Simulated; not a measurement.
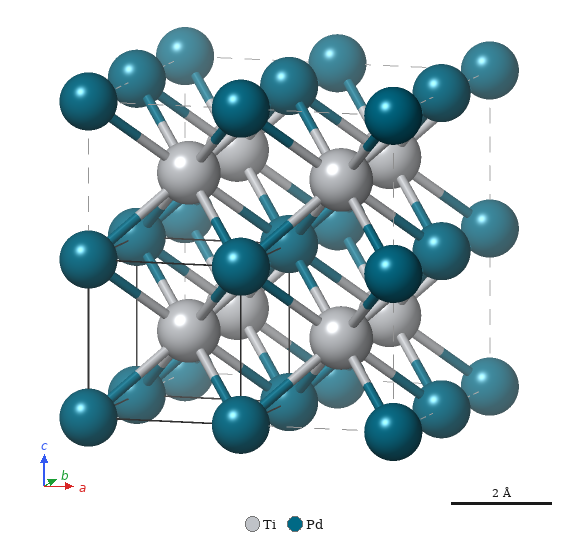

This ball-and-stick model is shown slightly off an axis. A block of 2×2×2 cells is shown, with one conventional unit cell in solid outline. Cell: a = 3.201 Å, b = 3.201 Å, c = 3.201 Å, α = 90.00°, β = 90.00°, γ = 90.00°.

Describe the arrangement of the atoms.

Chemical formula TiPd. The lattice is primitive cubic and the space group Pm-3m (No. 221). It belongs to the family called caesium chloride (CsCl, B2) type. Cell content 1 Ti, 1 Pd; Z = 1. About every Ti there are eight Pd in a cubic arrangement at about 2.8 Å. The coordination shell of Pd holds eight Ti in a cubic arrangement at about 2.8 Å. Not all metal-metal contacts are counted. The bonds build a three-dimensional framework.

It goes back to a structure as deposited in the Crystallography Open Database. The cell was then strained or its atoms displaced on purpose. It went into a calculation with the program.

At this level of theory the cell isn't at rest (stretched, at -9 GPa), so its distances can differ from those at equilibrium, the more so the softer the solid.

Run time: the run behind this (2 atoms in its input) needed 8.1 s of wall time on one thread of Intel Xeon Platinum 8488C (Sapphire Rapids), with a peak memory of 0.51 GiB. The host was shared, so the time is rough. The program was a development build.
